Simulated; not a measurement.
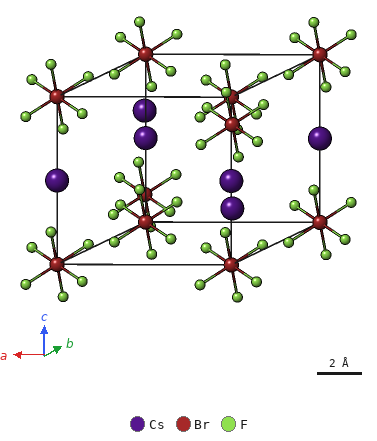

Normal modes of solid CsBrF$_{6}$, at the zone centre. Style: ball-and-stick. Shown: the conventional cell (3 times the calculation's cell), from a free direction. Lengths and directions refer to the drawn axes. Only the shorter bonds are drawn.

Theory: DFT PBEsol, scalar-relativistic, plane waves, PAW. Settings: plane-wave cutoff 420 eV; k-point mesh 6 × 6 × 6; occupations gaussian; smearing width 0.05 eV; no spin polarisation.

Frequencies are those without the non-analytic (LO–TO) term.

Q: Give the spectrum at this point.

A: The calculation's cell holds 8 atoms, so there are 21 optical modes, in 14 levels. The optical modes span 3A_g + 4E_u + 4A_u + 3E_g. No level is unstable.

| level | symmetry | frequency (cm⁻¹) | activity |
| --- | --- | --- | --- |
| 1 | A_g | 35 | Raman-active |
| 2 | E_u | 54 | infrared-active |
| 3 | A_u | 60 | infrared-active |
| 4 | E_g | 60 | Raman-active |
| 5 | A_u | 160 | infrared-active |
| 6 | E_u | 161 | infrared-active |
| 7 | E_u | 182 | infrared-active |
| 8 | A_u | 205 | infrared-active |
| 9 | E_g | 234 | Raman-active |
| 10 | A_g | 234 | Raman-active |
| 11 | E_g | 425 | Raman-active |
| 12 | A_u | 486 | infrared-active |
| 13 | E_u | 498 | infrared-active |
| 14 | A_g | 553 | Raman-active |

The displacement patterns (one member of each degenerate set), 6 of the levels:

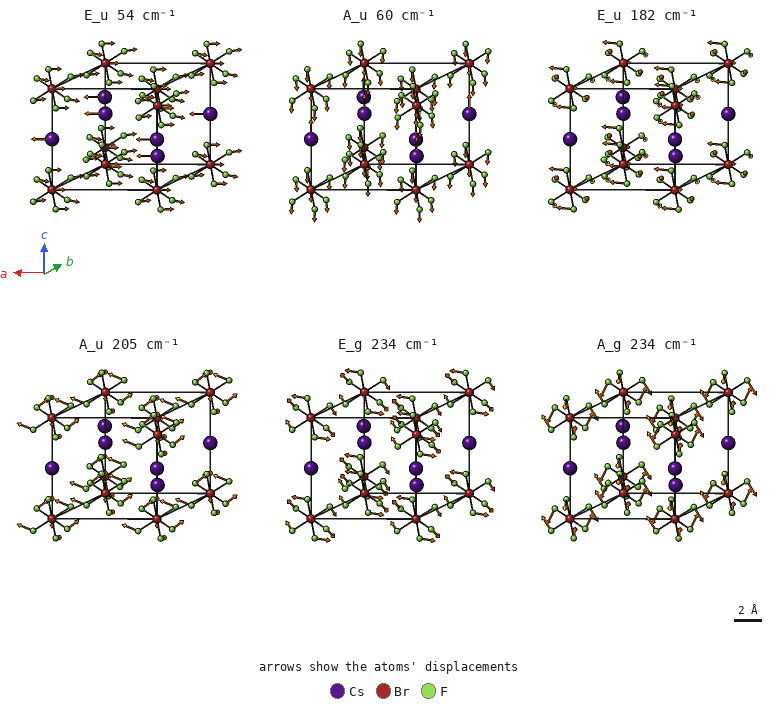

Cost: the PBEsol phonon run behind this took 4.8 min (wall time) on 2 threads of Arm Neoverse V1, with a peak memory of 0.76 GiB. Command: `dft run input.yaml --threads 2 --pin off --max-ram 5120MiB --backend cpu --events-out ev --progress --plain --runs-dir out`. The host was shared with other jobs. The program was a development build.
